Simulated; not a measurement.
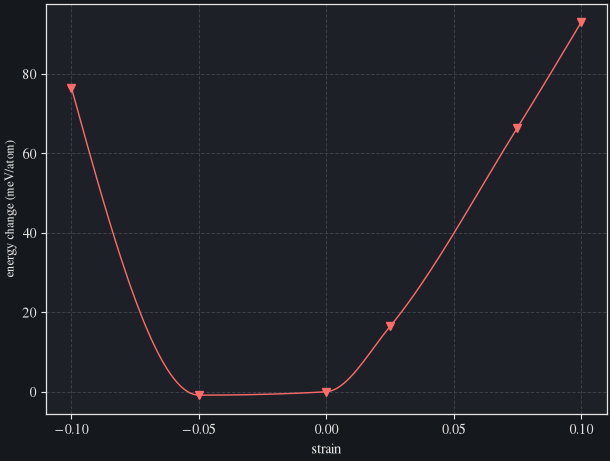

The figure shows the energy change against strain.

How it was computed, with an electronic-structure code: homogeneous strain of a crystal along one Voigt pattern with engineering shear, fractional coordinates fixed, by plane-wave density functional theory with PAW datasets, free energies less that of the undisturbed cell, pressure positive in compression; scalar-relativistic. Level: LDA, no spin polarisation.

Question: For which of these solids was it computed?
A. Cs, Fm-3m (No. 225), 123.1 Å³/atom, strain pattern [0, 0, 0, 0, 1, 0]
B. Se, Pm-3m (No. 221), 22.2 Å³/atom, strain pattern [0, 0, 1, 0, 0, 0]
C. TiRh, P4/mmm (No. 123), 15.0 Å³/atom, strain pattern [1, 1, 0, 0, 0, 0]

Answer: B, Se: energy change from −0.85 meV/atom to 93.01 meV/atom. The others give: Cs, energy change from 0.00 meV/atom to 5.87 meV/atom; TiRh, energy change from −20 meV/atom to 325 meV/atom.

For Cs, limits of the calculation: reference crystal is not relaxed.

For Se, limits of the calculation: reference crystal is not relaxed.

For TiRh, limits of the calculation: reference crystal is not relaxed.

Time and hardware: 20 of the runs behind this (LDA single point) took 2.3 to 9.9 s of wall time each (median 8.3 s), on one thread (processor not recorded). The program was a development build.
